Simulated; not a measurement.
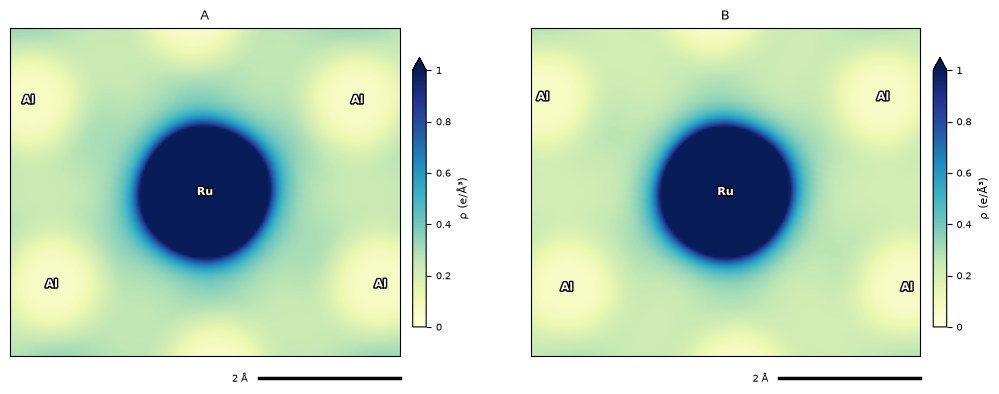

Al2Ru. The valence electron density of two cells that differ in size, on the (11̄0) plane of each (indices in the axes of the calculation cell), at one length scale and on one colour scale; one has 12.9 and the other 14.3 Å³ an atom.

These are results of Kohn-Sham DFT of a periodic cell, PBEsol, built-in PAW, not measurements.

The larger cell:

```cif
data_structure
_symmetry_space_group_name_H-M 'P 1'
_symmetry_Int_Tables_number 1
_cell_length_a 4.8265
_cell_length_b 4.8265
_cell_length_c 4.8265
_cell_angle_alpha 141.758
_cell_angle_beta 141.758
_cell_angle_gamma 55.193
_cell_volume 42.76
loop_
_atom_site_label
_atom_site_type_symbol
_atom_site_fract_x
_atom_site_fract_y
_atom_site_fract_z
_atom_site_occupancy
Ru1 Ru 0.00000 0.00000 0.00000 1
Al1 Al 0.34080 0.34080 0.00000 1
Al2 Al 0.65920 0.65920 0.00000 1
```

The smaller cell: a = 4.667 Å, b = 4.667 Å, c = 4.667 Å, α = 141.76°, β = 141.76°, γ = 55.19°.

Question: Which panel shows the smaller cell, and what does the compression change?

Answer: Panel A is the smaller cell, by 10 % in volume. From the larger cell to the smaller, the shortest Al–Ru contact goes from 2.62 to 2.53 Å, and the density at its midpoint from 0.35 to 0.41 e/Å³; Al–Al goes from 2.72 to 2.63 Å, and the density at its midpoint from 0.21 to 0.24 e/Å³; the pressure goes from −7 to 12 GPa.

Of two timed runs behind this (PBEsol single point; inputs of 3 atoms), the shorter needed 5.2 s of wall time and the longer 5.4 s, on one thread of Intel Xeon at 2.3 GHz. Launch command: `dft run input.yaml --threads 1 --pin off --max-ram 3584MiB --backend cpu --events-out ev --progress --plain --runs-dir out`. The hosts were shared, so the times are rough. The program was a development build.
